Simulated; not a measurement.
Consider Mo₃Se₄ (slab).

Input

```
crystal:
  lattice:
    - [3.272059084, 0.0, 0.0]
    - [-1.636029542, 2.8336862894, 0.0]
    - [0.0, 0.0, 28.1304802915]
  atoms:
    - { symbol: Mo, position: [0.0, 0.0, 0.2666147155] }
    - { symbol: Se, position: [0.3333333333, 0.6666666667, 0.3257481494] }
    - { symbol: Se, position: [0.0, 0.0, 0.4409077747] }
    - { symbol: Mo, position: [0.6666666667, 0.3333333333, 0.5] }
    - { symbol: Se, position: [0.0, 0.0, 0.5591334339] }
    - { symbol: Se, position: [0.6666666667, 0.3333333333, 0.6742930592] }
    - { symbol: Mo, position: [0.3333333333, 0.6666666667, 0.7333852845] }
basis:
  ecutwfc: 420
kpoints:
  mp_grid: { grid: [9, 9, 1] }
hamiltonian:
  xc: pbesol
scf:
  occupations: { method: gaussian, width: 0.05 }
output:
  forces: true
  eigenvalues: true
  write_density: true
  write_potential: true
  elf: true
  volumetric_format: npy
relax:
  adjacent_minimum: "off"
  f_tol: 0.02
  max_steps: 60
efield:
  axis: 3
  dipole_correction: true
  ramp_width: 0.04
```

Launched as:

```sh
dft run input.yaml --threads 1 --pin off --max-ram 2560MiB --backend cpu --events-out ev --progress --plain --runs-dir out
```

The fields are those of the relaxed geometry.

Computed without spin polarisation.

These are results of DFT PBEsol, scalar-relativistic, plane waves, PAW, not measurements.

Question: What can the converged valence pseudo-density and electron localisation function tell about the bonding?

Answer: Mo–Se (2.47 Å): the density is about 0.59 e/Å³ at the midpoint; the ELF is about 0.45 at the midpoint.
Mo–Se (2.52 Å): ρ at the midpoint is about 0.54 e/Å³; the ELF is about 0.50 at the midpoint.

Question: Does the calculation give a band gap?

Answer: It has no gap at the Fermi level in this calculation.

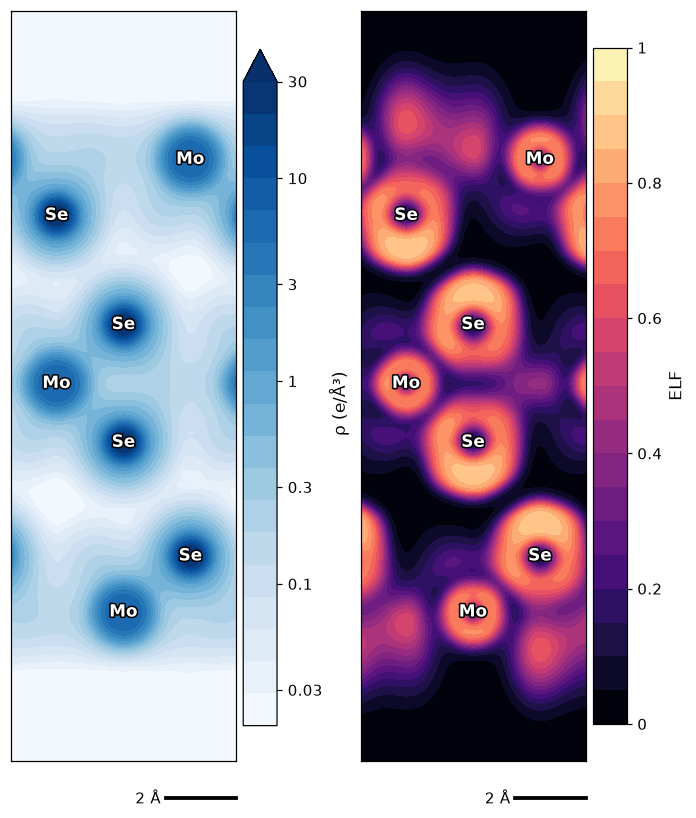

Computed valence pseudo-density and electron localisation function on the (110) plane of the calculation cell, a cut from vacuum to vacuum, in this order. 

In a PAW calculation such maps are meaningful between the atoms, not at the nuclei.

The PBEsol relaxation behind this (7 atoms in its input) needed 2.7 min on one thread of Intel Xeon Platinum 8259CL (Skylake/Cascade Lake), with a peak memory of 0.61 GiB. The host was shared with other jobs. The program was a development build.
